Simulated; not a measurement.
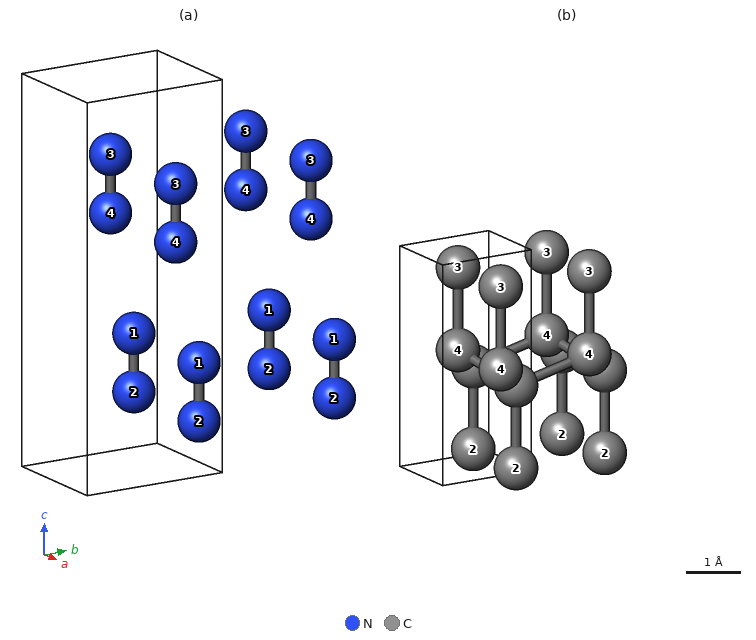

Left: crystalline N (set up in P6_3/mmc). Right: the same structure after one change, at the same scale. A ball-and-stick model of the cell of the calculation, repeated 2 × 2 × 1 with one cell outlined, seen slightly off an axis.

Computed with DFT PBE+D3(BJ), scalar-relativistic, plane waves, PAW. (plane-wave cutoff 420 eV; occupations gaussian; smearing width 0.02 eV; no spin polarisation) The k-mesh is chosen for each cell (9×9×4, 12×12×6).

**What distinguishes the right structure from the left one?**

Every nitrogen atom is replaced by carbon, which gives C. Cell and atoms are relaxed again (to zero pressure within 0.1 GPa, forces under 0.01 eV/Å).

**How do the computed properties respond?**

The volume per atom goes from 23.38 to 5.64 Å³. The volume changes by −75.9 %, with a = b 3.817 → 2.501 Å (−34.5 %), c 7.414 → 4.163 Å (−43.8 %). The space group stays P6_3/mmc (No. 194).

Run times: of two of the runs behind this (PBE+D3(BJ) cell relaxation; inputs of 4 atoms), the shorter needed 3.9 s of wall time and the longer 6.2 s, on one thread of Arm Neoverse V1 or Arm Neoverse V2. The hosts were shared, and the program was a development build.
